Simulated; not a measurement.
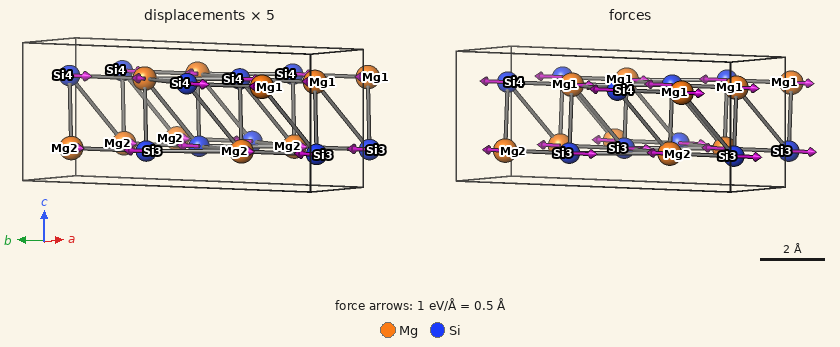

Left: a symmetric starting cell of MgSi, with purple arrows for the displacements applied to it (without the part that the change of the cell carries along). Right: the displaced structure with the computed forces. Besides, the cell is strained by +3.8 % along a, −4.7 % along b, −5.8 % along c (volume −6.8 %). A ball-and-stick model of the conventional cell (2 times the calculation's cell), repeated 2 × 1 × 1 with one cell outlined, seen from a free direction. Lengths and directions refer to the drawn axes.

All numbers below come from an electronic-structure code, DFT PBEsol, scalar-relativistic, plane waves, PAW. Settings: plane-wave cutoff 420 eV; k-point mesh 14 × 14 × 10; occupations gaussian; smearing width 0.1 eV; no spin polarisation.

Question: Describe the distortion and the response.

Answer: Atoms are displaced by up to 0.17 Å (root mean square over those that move 0.14 Å) relative to the cell: Mg1 0.10 Å along +b, Si4 0.17 Å along −b. No relaxation follows. The starting cell wasn't computed here and needn't be at equilibrium, so the pressure needn't be due to the change alone. Some distances before and after: Mg–Si 2.832 → 2.422 Å, Mg–Si 2.998 → 3.160 Å, Mg–Si 2.845 → 2.738 Å. The space group stays Cmcm (No. 63). The pressure is 7.4 GPa (not all of it need come from the change, since the unchanged cell can be under pressure at this level too). The principal stresses (compression positive) are 15.8 GPa along b, 4.9 GPa along c, 1.4 GPa along a. The largest forces, 2.1 eV/Å, act on Si3 and Si4; on Si3 it points along −b. The forces point straight back along the displacements (cosine −0.99).

Timing: the PBEsol single point behind this (4 atoms in its input) took 40 s on one thread (processor not recorded). The command was `dft run input.yaml --threads 1 --pin off --max-ram 1331MiB --backend cpu --events-out ev --progress --plain --runs-dir out`. The program was a development build.
